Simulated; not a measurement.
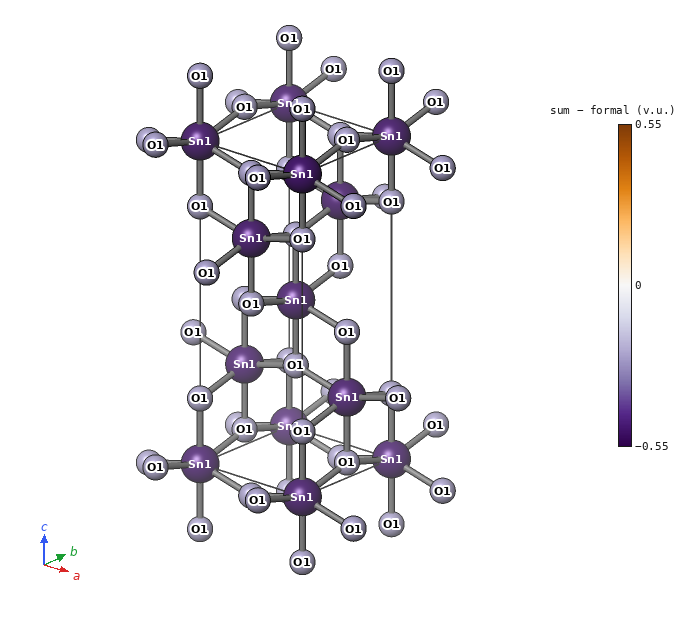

Atoms of SnO₂ (I4_1/amd) coloured by their computed bond-valence sum less the size of their formal valence (view from a free direction).

Bond valence s = exp((R0 − d)/b), R0 fitted to published crystal structures with b = 0.37 Å, summed over all anions within 5 Å; R0 in Å: Sn4+–O 1.887.

The cell is taken from the geometry relaxed with DFT PBE, scalar-relativistic, plane waves, PAW; the starting structure was generated, so it need not be a known form of this composition.

```yaml
crystal:
  lattice:
    - [4.05087, 0.00000, 0.00000]
    - [0.00000, 4.05087, 0.00000]
    - [0.00000, 0.00000, 10.36988]
  atoms:
    - { symbol: Sn, position: [0.00000, 0.00000, 0.00000] }
    - { symbol: Sn, position: [0.00000, 0.50000, 0.25000] }
    - { symbol: O, position: [0.50000, 0.50000, 0.29763] }
    - { symbol: O, position: [0.00000, 0.00000, 0.20237] }
    - { symbol: O, position: [0.00000, 0.50000, 0.45237] }
    - { symbol: O, position: [0.00000, 0.50000, 0.04763] }
    - { symbol: Sn, position: [0.50000, 0.50000, 0.50000] }
    - { symbol: Sn, position: [0.50000, 0.00000, 0.75000] }
    - { symbol: O, position: [0.00000, 0.00000, 0.79763] }
    - { symbol: O, position: [0.50000, 0.50000, 0.70237] }
    - { symbol: O, position: [0.50000, 0.00000, 0.95237] }
    - { symbol: O, position: [0.50000, 0.00000, 0.54763] }
```

Site labels: Sn1 at 0.000, 0.000, 0.000; O1 at 0.500, 0.500, 0.298.

Question: Which site departs most from its formal valence?

Answer: Sn1, whose sum is 3.50 against 4: by this sum it is underbonded.

Question: Give the sums of all sites.

Answer:
```json
{"site": "Sn1", "x, y, z": "0.000, 0.000, 0.000", "formal valence": "+4", "bond-valence sum": "3.50", "difference": "-0.50"}
{"site": "O1", "x, y, z": "0.500, 0.500, 0.298", "formal valence": "−2", "bond-valence sum": "1.75", "difference": "-0.25"}
```

Question: Is the structure strained by this measure?

Answer: The global instability index (root mean square of the differences over all atoms) is 0.35 v.u.: above 0.2, which by the usual rule of thumb marks a strained structure, or a parameter that doesn't suit the bond. Cells relaxed with PBE tend to have slightly long bonds, which would lower such sums; a cell held at other lengths needn't follow.

Timing: the PBE cell relaxation behind this (6 atoms in its input) took 33 s of wall time on one thread of Intel Xeon Platinum 8259CL (Skylake/Cascade Lake), with a peak memory of 0.55 GiB. Launch command: `dft run input.yaml --threads 1 --pin off --max-ram 2560MiB --backend cpu --events-out ev --progress --plain --runs-dir out`. The host was shared with other jobs. The program was a development build.
